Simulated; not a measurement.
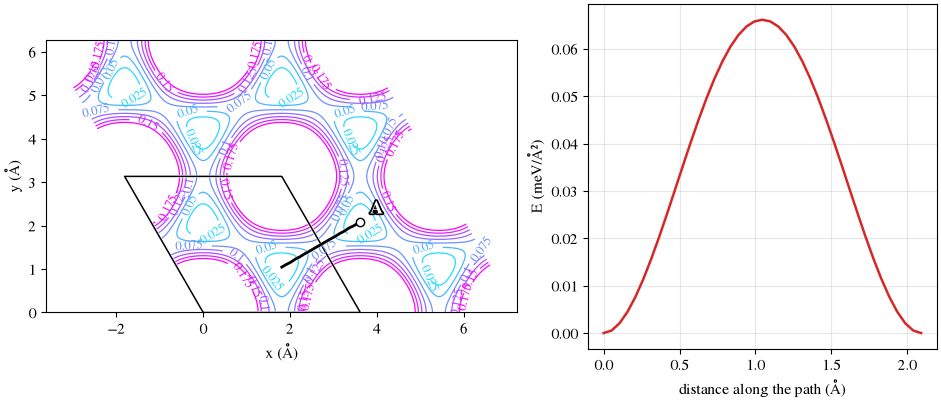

A bilayer of two HfS₂ sheets (1T type), the upper one turned by 180 degrees about the normal (6 atoms in the cell). The upper layer of a bilayer is slid over the lower one; relaxed at each slide: nothing; the origin of the map has S4 above S3; the distance between the facing planes is held at 3.84 Å. Places are given modulo a cell vector. The map is drawn in real space over the plane of the slide. Grid: 6 × 6 points; 7 points were computed and 29 follow by symmetry. All energies are given in meV/Å² relative to the lowest grid point. At a held distance the lowest stacking need not be the one that binds best once the distance relaxes. Theory: DFT PBE+D3(BJ), scalar-relativistic, plane waves, PAW. Settings: cutoff 420 eV, k-mesh 9×9×1, gaussian smearing 0.05 eV, no spin polarisation.

The picture shows contour lines labelled in meV/Å² (none above 0.175), a line along the lowest path, the outline of one cell of the 2 × 2 shown, the energy along the path at the right, the start A. Between grid points the surface is interpolated.

Q: Describe the path and its barrier.

A: The easiest path leads from the well at (2/6, 4/6) of the cell vectors to a well of about the same depth at (4/6, 2/6) of the cell vectors. Its highest point lies about 0.066 meV/Å² above the bottom of the first well on the interpolated surface, at (0/6, 3/6) of the cell vectors. This is the barrier on the constrained surface; relaxing the other coordinates would change it.

PAW datasets: the set soft_1.

Time and hardware: the run behind this (6 atoms in its input) took 3.3 min (wall time) on one thread of Intel Xeon Platinum 8488C (Sapphire Rapids). Launch command: `dft run input.yaml --threads 1 --pin off --max-ram 3072MiB --backend cpu --events-out ev --progress --plain --runs-dir out`. The host was shared with other jobs. The program was a development build.
